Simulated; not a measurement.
**Zr15TaO32: geometry relaxation (part 1 of 4)**

The run: geometry relaxation of Zr15TaO32 (defect cell, 48 atoms in the cell). Method and program: DFT PBE, scalar-relativistic, plane waves, PAW, spin-polarised.

The structure derives from an entry of the Crystallography Open Database.

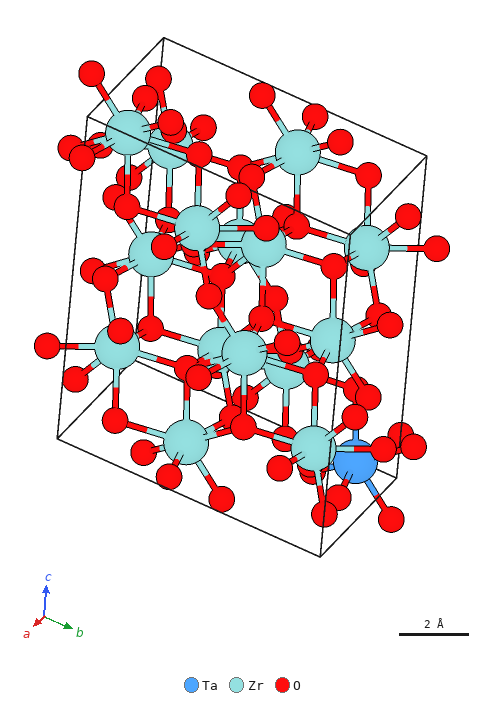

The structure as given in the input (ball-and-stick view of the cell of the calculation, seen slightly off an axis; bonded neighbours outside the cell are drawn too).

### Results in brief

| quantity | value |
| --- | --- |
| outcome | converged |
| electrons treated | 385 |
| free energy | −90929.7675 eV |
| Fermi energy | 14.199 eV |
| net moment of the cell | 0.79 μB |
| integrated absolute moment | 0.86 μB |
| final volume | 563.04 Å³ |
| largest force (length of the vector) at the end | 0.054 eV/Å |
| hardware | 4 threads of Arm Neoverse N1, 98 GiB of memory available, shared host |
| wall time | 12 min (CPU time 47 min) |
| peak memory | 3.8 GiB |

Spin–orbit coupling is left out, which matters for Ta.

### Input file
```yaml
crystal:
  lattice:
    - [4.300938, -5.2023, 5.255159]
    - [-4.300938, -5.2023, -5.255159]
    - [5.996462, 5.2023, -5.255159]
  atoms:
    - { symbol: Ta, position: [0.1250301229, 0.875567562, 0.0364641313], spin: 0.5 }
    - { symbol: Zr, position: [0.11825, 0.37565, 0.5336] }
    - { symbol: Zr, position: [0.61825, 0.37565, 0.0336] }
    - { symbol: Zr, position: [0.61825, 0.87565, 0.5336] }
    - { symbol: Zr, position: [0.59205, 0.58465, 0.7164] }
    - { symbol: Zr, position: [0.59205, 0.08465, 0.2164] }
    - { symbol: Zr, position: [0.09205, 0.08465, 0.7164] }
    - { symbol: Zr, position: [0.09205, 0.58465, 0.2164] }
    - { symbol: Zr, position: [0.38175, 0.12435, 0.4664] }
    - { symbol: Zr, position: [0.38175, 0.62435, 0.9664] }
    - { symbol: Zr, position: [0.88175, 0.62435, 0.4664] }
    - { symbol: Zr, position: [0.88175, 0.12435, 0.9664] }
    - { symbol: Zr, position: [0.90795, 0.41535, 0.7836] }
    - { symbol: Zr, position: [0.90795, 0.91535, 0.2836] }
    - { symbol: Zr, position: [0.40795, 0.91535, 0.7836] }
    - { symbol: Zr, position: [0.40795, 0.41535, 0.2836] }
    - { symbol: O, position: [0.3534678864, 0.8832638963, 0.9831739644], spin: 0.5 }
    - { symbol: O, position: [0.34655, 0.38245, 0.4849] }
    - { symbol: O, position: [0.84655, 0.38245, 0.9849] }
    - { symbol: O, position: [0.84655, 0.88245, 0.4849] }
    - { symbol: O, position: [0.1483232386, 0.859325465, 0.2604127338], spin: 0.5 }
    - { symbol: O, position: [0.14755, 0.36165, 0.7651] }
    - { symbol: O, position: [0.64755, 0.36165, 0.2651] }
    - { symbol: O, position: [0.64755, 0.86165, 0.7651] }
    - { symbol: O, position: [0.15345, 0.11755, 0.5151] }
    - { symbol: O, position: [0.1507516516, 0.6170933157, 0.0182898149] }
    - { symbol: O, position: [0.65345, 0.61755, 0.5151] }
    - { symbol: O, position: [0.65345, 0.11755, 0.0151] }
    - { symbol: O, position: [0.3574055012, 0.1412042399, 0.2364613688], spin: 0.5 }
    - { symbol: O, position: [0.35245, 0.63835, 0.7349] }
    - { symbol: O, position: [0.85245, 0.63835, 0.2349] }
    - { symbol: O, position: [0.85245, 0.13835, 0.7349] }
    - { symbol: O, position: [0.8693643589, 0.6583386056, 0.8632452283], spin: 0.5 }
    - { symbol: O, position: [0.86895, 0.1611, 0.36155] }
    - { symbol: O, position: [0.36895, 0.1611, 0.86155] }
    - { symbol: O, position: [0.36895, 0.6611, 0.36155] }
    - { symbol: O, position: [0.54955, 0.5074, 0.88845] }
    - { symbol: O, position: [0.54955, 0.0074, 0.38845] }
    - { symbol: O, position: [0.046552058, 0.006444327, 0.8853887938], spin: 0.5 }
    - { symbol: O, position: [0.04955, 0.5074, 0.38845] }
    - { symbol: O, position: [0.63105, 0.3389, 0.63845] }
    - { symbol: O, position: [0.63105, 0.8389, 0.13845] }
    - { symbol: O, position: [0.13105, 0.8389, 0.63845] }
    - { symbol: O, position: [0.13105, 0.3389, 0.13845] }
    - { symbol: O, position: [0.95045, 0.4926, 0.61155] }
    - { symbol: O, position: [0.9448526187, 0.9868978453, 0.1146848054], spin: 0.5 }
    - { symbol: O, position: [0.45045, 0.9926, 0.61155] }
    - { symbol: O, position: [0.45045, 0.4926, 0.11155] }
magnetization:
  spin_polarized: true
basis:
  ecutwfc: 420
  fft_grid_basis: typed
kpoints:
  mp_grid: { grid: [2, 2, 2] }
hamiltonian:
  xc: pbe
  pseudopotentials: { kind: paw }
scf:
  occupations: { method: gaussian, width: 0.05 }
output:
  forces: true
  stress: false
  eigenvalues: false
  bader: false
  write_density: false
  volumetric_format: npy
  populations: true
relax:
  adjacent_minimum: "off"
  max_steps: 25
  f_tol: 0.05
```

Launched with:
```bash
dft run input.yaml --threads 4 --pin off --max-ram 10240MiB --backend cpu --events-out ev --progress --plain --runs-dir out
```

### Output
```
settings of this run that can trade accuracy for cost: output.eigenvalues: false. Do not mix this run's numbers with those of runs without the same settings; the input reference describes each key
Engine: dft, aarch64-unknown-linux-gnu
Pseudopotentials: kind: paw
Pseudopotential: Ta, paw, valence charge 13, recommended cutoff 420 eV (normal), Ta.paw
Pseudopotential: Zr, paw, valence charge 12, recommended cutoff 420 eV (normal), Zr.paw
Pseudopotential: O, paw, valence charge 6, recommended cutoff 420 eV (normal), O.paw
Functional definition: PBE
  parameter kappa = 0.804
  parameter beta = 0.06672455060314922
  exchange = pbe_x(kappa = kappa, mu = beta*pi^2/3)
  correlation = pbe_c(beta = beta)
Crystal: 48 atoms, lattice volume = 563.039 Å³
Basis set: ecut = 420 eV, 11017 PW (Γ), exchange–correlation on 120×120×128 points (8 copies of the dense FFT grid, shifted against one another)
Bands: 243, of which v1, the nominal top of the filled ones, is band 193 counted from 1 (192 counted from 0)
Symmetry: 1 space group operations
Space group: P1 (ITA 1), of the structure as read, at distance tolerance 8.3e-5 Å
Magnetic group: BNS 1.1 (UNI 1), of the structure as read, at distance tolerance 8.3e-5 Å
k-points: 8
Non-local potential: Ta, projectors of the file, l = 0: 3, l = 1: 2, l = 2: 2, l = 3: 1
Non-local potential: Zr, projectors of the file, l = 0: 3, l = 1: 2, l = 2: 2, l = 3: 2
Non-local potential: O, projectors of the file, l = 0: 2, l = 1: 2, l = 2: 1
PAW form: soft (Blöchl's): semilocal exchange-correlation on the pseudo side does not see the compensation charge
PAW one-centre angular grid: Ta, 590 points (default); XC on 64 Gauss nodes
PAW one-centre angular grid: Zr, 590 points (default); XC on 64 Gauss nodes
PAW one-centre angular grid: O, 110 points (default); XC on 64 Gauss nodes
Initial density: superposition of atomic densities (chi_scale 0.1, normalization cell, long waves kept (reshape's long-wave potential 0.02 eV rms))
Starting moments: Σ|m| = 3.5 μB on 7 of 48 sites
Initial wavefunctions: pseudopotential atomic-orbital guess
Functional: x = pbe(κ = 0.804, μ = 0.2195149727645171), c = pbe(β = 0.06672455060314922)
SCF iter   1: F=—  HF=-90919.534804 eV  |F-HF|=—  |Δ(HF+E_count)|=         —  Δρ=3.49e-2 (↑3.49e-2 ↓2.94e-2)  dr2=2.60e1  dr2_m=8.14e-1  M=0.616 μB ∫|m|=1.019 μB  β_m=0.30  ethr=3.10e-3  ⟨swp⟩=4.8  Hψ=14531  notcnv=0  defer=121
Mixer restart at iter 1: flushing history
preconditioner: auto → Kerker (q_TF=auto, 2.561 Å⁻¹)  [metal: Δε(μ)=0.005 eV  Ē_g=11.255 eV  σ=0.050 eV  W_gap=0.05  n_scr=160 (ndim 8)  ℏωp=25.1 eV  f_vac=0.000  D(μ)=10.55/eV (n_scr^D=54)]
spin=Collinear: Kerker preconditioning applied to the charge; magnetization (m = ρ↑ − ρ↓) channel mixes plain (no charge-response kernel on spin).
SCF iter   2: F=—  HF=-90920.644880 eV  |F-HF|=—  |Δ(HF+E_count)|=    1.11e0  Δρ=2.33e-2 (↑2.33e-2 ↓2.26e-2)  dr2=1.27e1  dr2_m=4.87e-1  M=0.663 μB ∫|m|=0.897 μB  β_m=0.59  ethr=3.10e-3  ⟨swp⟩=2.0  Hψ=4588  notcnv=0  defer=676
SCF iter   3: F=—  HF=-90928.640587 eV  |F-HF|=—  |Δ(HF+E_count)|=    8.00e0  Δρ=8.82e-3 (↑8.17e-3 ↓8.82e-3)  dr2=1.96e0  dr2_m=4.71e-2  M=0.764 μB ∫|m|=0.817 μB  β_m=0.71  ethr=3.10e-3  ⟨swp⟩=2.5  Hψ=5811  notcnv=0  defer=680
SCF iter   4: F=—  HF=-90928.876940 eV  |F-HF|=—  |Δ(HF+E_count)|=   2.36e-1  Δρ=4.79e-3 (↑4.79e-3 ↓3.82e-3)  dr2=3.62e-1  dr2_m=1.88e-2  M=0.997 μB ∫|m|=1.022 μB  β_m=0.86  ethr=5.10e-4  ⟨swp⟩=2.6  Hψ=6945  notcnv=0  defer=673
SCF iter   5: F=—  HF=-90929.183390 eV  |F-HF|=—  |Δ(HF+E_count)|=   3.06e-1  Δρ=2.58e-3 (↑2.58e-3 ↓1.85e-3)  dr2=1.58e-1  dr2_m=3.92e-3  M=1.000 μB ∫|m|=1.054 μB  β_m=0.93  ethr=9.41e-5  ⟨swp⟩=2.3  Hψ=6998  notcnv=0  defer=676
SCF iter   6: F=—  HF=-90929.192286 eV  |F-HF|=—  |Δ(HF+E_count)|=         —  Δρ=9.20e-4 (↑9.20e-4 ↓8.37e-4)  dr2=2.48e-2  dr2_m=1.17e-3  M=1.000 μB ∫|m|=1.092 μB  β_m=0.93  ethr=4.12e-5  ⟨swp⟩=2.2  Hψ=7181  notcnv=0  defer=673
Mixer restart at iter 6: flushing history
SCF iter   7: F=—  HF=-90929.198723 eV  |F-HF|=—  |Δ(HF+E_count)|=   6.44e-3  Δρ=8.00e-4 (↑8.00e-4 ↓5.74e-4)  dr2=9.98e-3  dr2_m=4.50e-4  M=1.000 μB ∫|m|=1.088 μB  β_m=0.96  ethr=6.45e-6  ⟨swp⟩=2.0  Hψ=6918  notcnv=0  defer=673
SCF iter   8: F=—  HF=-90929.201288 eV  |F-HF|=—  |Δ(HF+E_count)|=   2.56e-3  Δρ=6.64e-4 (↑6.64e-4 ↓4.66e-4)  dr2=7.22e-3  dr2_m=2.67e-4  M=1.000 μB ∫|m|=1.086 μB  β_m=0.97  ethr=2.59e-6  ⟨swp⟩=2.0  Hψ=6968  notcnv=0  defer=673
SCF iter   9: F=—  HF=-90929.201484 eV  |F-HF|=—  |Δ(HF+E_count)|=   1.96e-4  Δρ=3.52e-4 (↑3.52e-4 ↓1.62e-4)  dr2=1.26e-3  dr2_m=1.10e-4  M=1.000 μB ∫|m|=1.084 μB  β_m=0.98  ethr=1.87e-6  ⟨swp⟩=2.0  Hψ=6974  notcnv=0  defer=673
SCF iter  10: F=—  HF=-90929.201753 eV  |F-HF|=—  |Δ(HF+E_count)|=   2.70e-4  Δρ=1.62e-4 (↑1.62e-4 ↓8.44e-5)  dr2=4.92e-4  dr2_m=1.81e-5  M=1.000 μB ∫|m|=1.085 μB  β_m=0.99  ethr=3.27e-7  ⟨swp⟩=2.0  Hψ=6976  notcnv=0  defer=673
SCF iter  11: F=—  HF=-90929.201709 eV  |F-HF|=—  |Δ(HF+E_count)|=   4.47e-5  Δρ=9.54e-5 (↑9.54e-5 ↓8.58e-5)  dr2=1.76e-4  dr2_m=2.19e-6  M=1.000 μB ∫|m|=1.085 μB  β_m=0.90  ethr=1.28e-7  ⟨swp⟩=2.0  Hψ=6976  notcnv=0  defer=673
SCF iter  12: F=—  HF=-90929.201722 eV  |F-HF|=—  |Δ(HF+E_count)|=   1.30e-5  Δρ=8.62e-5 (↑8.62e-5 ↓2.70e-5)  dr2=5.41e-5  dr2_m=9.11e-6  M=1.000 μB ∫|m|=1.085 μB  β_m=0.95  ethr=1.62e-8  ⟨swp⟩=2.0  Hψ=12573  notcnv=0
SCF iter  13: F=—  HF=-90929.201728 eV  |F-HF|=—  |Δ(HF+E_count)|=   6.15e-6  Δρ=7.50e-5 (↑7.50e-5 ↓2.12e-5)  dr2=2.70e-5  dr2_m=6.79e-6  M=1.000 μB ∫|m|=1.085 μB  β_m=0.98  ethr=1.40e-8  ⟨swp⟩=3.5  Hψ=10118  notcnv=0
SCF iter  14: F=—  HF=-90929.201733 eV  |F-HF|=—  |Δ(HF+E_count)|=   5.56e-6  Δρ=5.10e-5 (↑5.10e-5 ↓1.36e-5)  dr2=1.65e-5  dr2_m=3.01e-6  M=1.000 μB ∫|m|=1.085 μB  β_m=0.99  ethr=7.00e-9  ⟨swp⟩=3.0  Hψ=10109  notcnv=0
SCF iter  15: F=—  HF=-90929.201735 eV  |F-HF|=—  |Δ(HF+E_count)|=   1.42e-6  Δρ=2.80e-5 (↑2.80e-5 ↓7.05e-6)  dr2=7.25e-6  dr2_m=8.67e-7  M=1.000 μB ∫|m|=1.085 μB  β_m=0.99  ethr=4.29e-9  ⟨swp⟩=3.0  Hψ=9917  notcnv=0
SCF iter  16: F=-90929.201734 eV  HF=-90929.201735 eV  |F-HF|=9.94e-7  |Δ(HF+E_count)|=   2.61e-7  Δρ=1.00e-5 (↑1.00e-5 ↓5.62e-6)  dr2=1.41e-6  dr2_m=7.65e-8  M=1.000 μB ∫|m|=1.085 μB  ethr=1.88e-9  ⟨swp⟩=3.0  Hψ=9767  notcnv=0
SCF 1 converged in 16 iterations: F = -90929.201734 eV  dr2 = 1.41e-6
  greatest PAW one-centre occupation: 0.999 electrons in one spin orbital (limit 2), on the Ta atom at site 0 (counted from 0), in its partial waves of l = 0
relax step   1: F+E_penalty+E_count = -90929.20173398 eV  Δ(F+E_penalty+E_count) = +0.000e0 eV  max|allowed force component| = 1.751e0 eV/Å  Δτ_max = 0.0000 Å  (16 SCF iters, dr2 threshold 6.25e-5 eV, accepted)
Initial density: handed on by an earlier stage of this run
Starting moments: Σ|m| = 3.5 μB on 7 of 48 sites; this step starts from the density that it was given
Initial wavefunctions: those handed on with the density
iter 1 solved again at ethr=4.21e-5 eV; its pass at ethr=3.10e-3 eV (dr2=1.62e-1 eV) is discarded
SCF iter   1: F=—  HF=-90929.603824 eV  |F-HF|=—  |Δ(HF+E_count)|=         —  Δρ=5.91e-3 (↑5.91e-3 ↓4.60e-3)  dr2=1.61e-1  dr2_m=7.45e-2  M=0.827 μB ∫|m|=0.938 μB  β_m=0.65  ethr=4.21e-5  ⟨swp⟩=2.1  Hψ=11811  notcnv=0  defer=665
preconditioner: auto → Kerker (q_TF=auto, 2.351 Å⁻¹)  [metal: Δε(μ)=0.070 eV  Ē_g=11.377 eV  σ=0.050 eV  W_gap=0.48  n_scr=122 (ndim 8)  ℏωp=25.1 eV  f_vac=0.026  D(μ)=4.56/eV (n_scr^D=16)]
spin=Collinear: Kerker preconditioning applied to the charge; magnetization (m = ρ↑ − ρ↓) channel mixes plain (no charge-response kernel on spin).
SCF iter   2: F=—  HF=-90929.639918 eV  |F-HF|=—  |Δ(HF+E_count)|=   3.61e-2  Δρ=2.81e-3 (↑2.81e-3 ↓1.91e-3)  dr2=4.58e-2  dr2_m=1.50e-2  M=0.820 μB ∫|m|=0.904 μB  β_m=0.65  ethr=4.19e-5  ⟨swp⟩=2.0  Hψ=7100  notcnv=0  defer=665
SCF iter   3: F=—  HF=-90929.650887 eV  |F-HF|=—  |Δ(HF+E_count)|=   1.10e-2  Δρ=1.04e-3 (↑1.04e-3 ↓6.13e-4)  dr2=1.23e-2  dr2_m=9.45e-4  M=0.832 μB ∫|m|=0.907 μB  β_m=0.66  ethr=1.19e-5  ⟨swp⟩=2.0  Hψ=7023  notcnv=0  defer=665
SCF iter   4: F=—  HF=-90929.651543 eV  |F-HF|=—  |Δ(HF+E_count)|=   6.56e-4  Δρ=6.31e-4 (↑6.31e-4 ↓2.57e-4)  dr2=4.04e-3  dr2_m=4.91e-4  M=0.849 μB ∫|m|=0.923 μB  β_m=0.83  ethr=3.21e-6  ⟨swp⟩=2.0  Hψ=6977  notcnv=0  defer=665
SCF iter   5: F=—  HF=-90929.652934 eV  |F-HF|=—  |Δ(HF+E_count)|=   1.39e-3  Δρ=3.41e-4 (↑3.41e-4 ↓1.62e-4)  dr2=1.73e-3  dr2_m=1.19e-4  M=0.881 μB ∫|m|=0.955 μB  β_m=0.92  ethr=1.05e-6  ⟨swp⟩=2.0  Hψ=6974  notcnv=0  defer=665
SCF iter   6: F=—  HF=-90929.653004 eV  |F-HF|=—  |Δ(HF+E_count)|=   7.03e-5  Δρ=1.67e-4 (↑1.67e-4 ↓1.13e-4)  dr2=9.21e-4  dr2_m=1.83e-5  M=0.896 μB ∫|m|=0.971 μB  β_m=0.96  ethr=4.49e-7  ⟨swp⟩=2.0  Hψ=6974  notcnv=0  defer=665
SCF iter   7: F=—  HF=-90929.652820 eV  |F-HF|=—  |Δ(HF+E_count)|=   1.84e-4  Δρ=7.31e-5 (↑7.31e-5 ↓5.87e-5)  dr2=1.25e-4  dr2_m=4.97e-6  M=0.894 μB ∫|m|=0.972 μB  β_m=0.93  ethr=2.39e-7  ⟨swp⟩=2.0  Hψ=6714  notcnv=0  defer=665
SCF iter   8: F=—  HF=-90929.652869 eV  |F-HF|=—  |Δ(HF+E_count)|=   4.88e-5  Δρ=7.49e-5 (↑7.49e-5 ↓4.36e-5)  dr2=7.68e-5  dr2_m=5.63e-6  M=0.890 μB ∫|m|=0.968 μB  β_m=0.93  ethr=3.25e-8  ⟨swp⟩=2.0  Hψ=6841  notcnv=0  defer=665
SCF iter   9: F=—  HF=-90929.652896 eV  |F-HF|=—  |Δ(HF+E_count)|=   2.68e-5  Δρ=5.02e-5 (↑5.02e-5 ↓2.08e-5)  dr2=4.13e-5  dr2_m=2.88e-6  M=0.888 μB ∫|m|=0.965 μB  β_m=0.97  ethr=1.99e-8  ⟨swp⟩=2.0  Hψ=6970  notcnv=0  defer=665
iter 10 did not close the SCF: its close was put off for a magnetic moment that had not settled (scf_convergence_deferred on its scf_iter line)
SCF iter  10: F=-90929.652894 eV  HF=-90929.652905 eV  |F-HF|=1.14e-5  |Δ(HF+E_count)|=   9.82e-6  Δρ=3.02e-5 (↑3.02e-5 ↓8.79e-6)  dr2=1.57e-5  dr2_m=1.07e-6  M=0.885 μB ∫|m|=0.963 μB  β_m=0.98  ethr=1.07e-8  ⟨swp⟩=2.0  Hψ=11055  notcnv=0
iter 11 did not close the SCF: its close was put off for a magnetic moment that had not settled (scf_convergence_deferred on its scf_iter line)
SCF iter  11: F=-90929.652898 eV  HF=-90929.652906 eV  |F-HF|=7.60e-6  |Δ(HF+E_count)|=   3.02e-7  Δρ=2.81e-5 (↑2.81e-5 ↓7.77e-6)  dr2=1.01e-5  dr2_m=9.16e-7  M=0.887 μB ∫|m|=0.964 μB  β_m=0.99  ethr=4.07e-9  ⟨swp⟩=1.0  Hψ=10828  notcnv=0
SCF iter  12: F=-90929.652903 eV  HF=-90929.652905 eV  |F-HF|=1.86e-6  |Δ(HF+E_count)|=   5.30e-7  Δρ=1.15e-5 (↑1.15e-5 ↓8.29e-6)  dr2=2.24e-6  dr2_m=7.54e-8  M=0.886 μB ∫|m|=0.963 μB  ethr=2.63e-9  ⟨swp⟩=1.0  Hψ=10902  notcnv=0
SCF 2 converged in 12 iterations: F = -90929.652903 eV  dr2 = 2.24e-6
relax step   2: F+E_penalty+E_count = -90929.65290336 eV  Δ(F+E_penalty+E_count) = -4.512e-1 eV  max|allowed force component| = 6.292e-1 eV/Å  Δτ_max = 0.1543 Å  (12 SCF iters, dr2 threshold 1.00e-4 eV, accepted)
SCF iter   1: F=—  HF=-90929.745908 eV  |F-HF|=—  |Δ(HF+E_count)|=         —  Δρ=1.59e-3 (↑1.59e-3 ↓1.40e-3)  dr2=1.70e-2  dr2_m=3.55e-3  M=0.823 μB ∫|m|=0.907 μB  β_m=0.65  ethr=4.43e-5  ⟨swp⟩=3.0  Hψ=7667  notcnv=0  defer=666
preconditioner: auto → Kerker (q_TF=auto, 2.351 Å⁻¹)  [metal: Δε(μ)=0.021 eV  Ē_g=11.390 eV  σ=0.050 eV  W_gap=0.23  n_scr=122 (ndim 8)  ℏωp=25.1 eV  f_vac=0.026  D(μ)=4.54/eV (n_scr^D=14)]
spin=Collinear: Kerker preconditioning applied to the charge; magnetization (m = ρ↑ − ρ↓) channel mixes plain (no charge-response kernel on spin).
SCF iter   2: F=—  HF=-90929.746176 eV  |F-HF|=—  |Δ(HF+E_count)|=   2.69e-4  Δρ=6.81e-4 (↑6.81e-4 ↓5.78e-4)  dr2=3.67e-3  dr2_m=7.07e-4  M=0.814 μB ∫|m|=0.895 μB  β_m=0.65  ethr=4.41e-6  ⟨swp⟩=2.0  Hψ=7118  notcnv=0  defer=663
SCF iter   3: F=—  HF=-90929.746724 eV  |F-HF|=—  |Δ(HF+E_count)|=   5.48e-4  Δρ=2.62e-4 (↑2.62e-4 ↓1.95e-4)  dr2=1.36e-3  dr2_m=5.53e-5  M=0.804 μB ∫|m|=0.883 μB  β_m=0.64  ethr=9.52e-7  ⟨swp⟩=2.0  Hψ=6969  notcnv=0  defer=663
SCF iter   4: F=—  HF=-90929.746620 eV  |F-HF|=—  |Δ(HF+E_count)|=   1.04e-4  Δρ=1.09e-4 (↑1.09e-4 ↓6.83e-5)  dr2=4.77e-4  dr2_m=7.88e-6  M=0.802 μB ∫|m|=0.879 μB  β_m=0.82  ethr=3.54e-7  ⟨swp⟩=2.0  Hψ=6696  notcnv=0  defer=663
SCF iter   5: F=—  HF=-90929.746493 eV  |F-HF|=—  |Δ(HF+E_count)|=   1.27e-4  Δρ=5.05e-5 (↑5.05e-5 ↓3.80e-5)  dr2=7.05e-5  dr2_m=3.33e-6  M=0.802 μB ∫|m|=0.878 μB  β_m=0.87  ethr=1.24e-7  ⟨swp⟩=2.0  Hψ=6962  notcnv=0  defer=663
SCF iter   6: F=—  HF=-90929.746528 eV  |F-HF|=—  |Δ(HF+E_count)|=   3.48e-5  Δρ=5.19e-5 (↑5.19e-5 ↓2.23e-5)  dr2=2.56e-5  dr2_m=3.33e-6  M=0.805 μB ∫|m|=0.881 μB  β_m=0.94  ethr=1.83e-8  ⟨swp⟩=2.0  Hψ=6969  notcnv=0  defer=663
SCF iter   7: F=—  HF=-90929.746555 eV  |F-HF|=—  |Δ(HF+E_count)|=   2.76e-5  Δρ=3.46e-5 (↑3.46e-5 ↓1.71e-5)  dr2=1.63e-5  dr2_m=1.19e-6  M=0.807 μB ∫|m|=0.884 μB  β_m=0.97  ethr=6.66e-9  ⟨swp⟩=2.1  Hψ=6975  notcnv=0  defer=663
SCF iter   8: F=-90929.746556 eV  HF=-90929.746559 eV  |F-HF|=2.86e-6  |Δ(HF+E_count)|=   3.83e-6  Δρ=1.46e-5 (↑1.46e-5 ↓1.35e-5)  dr2=4.00e-6  dr2_m=3.91e-8  M=0.808 μB ∫|m|=0.885 μB  ethr=4.23e-9  ⟨swp⟩=2.0  Hψ=11312  notcnv=0
SCF 3 converged in 8 iterations: F = -90929.746556 eV  dr2 = 4.00e-6
relax step   3: F+E_penalty+E_count = -90929.74655626 eV  Δ(F+E_penalty+E_count) = -9.365e-2 eV  max|allowed force component| = 2.009e-1 eV/Å  Δτ_max = 0.0320 Å  (8 SCF iters, dr2 threshold 2.47e-5 eV, accepted)
```
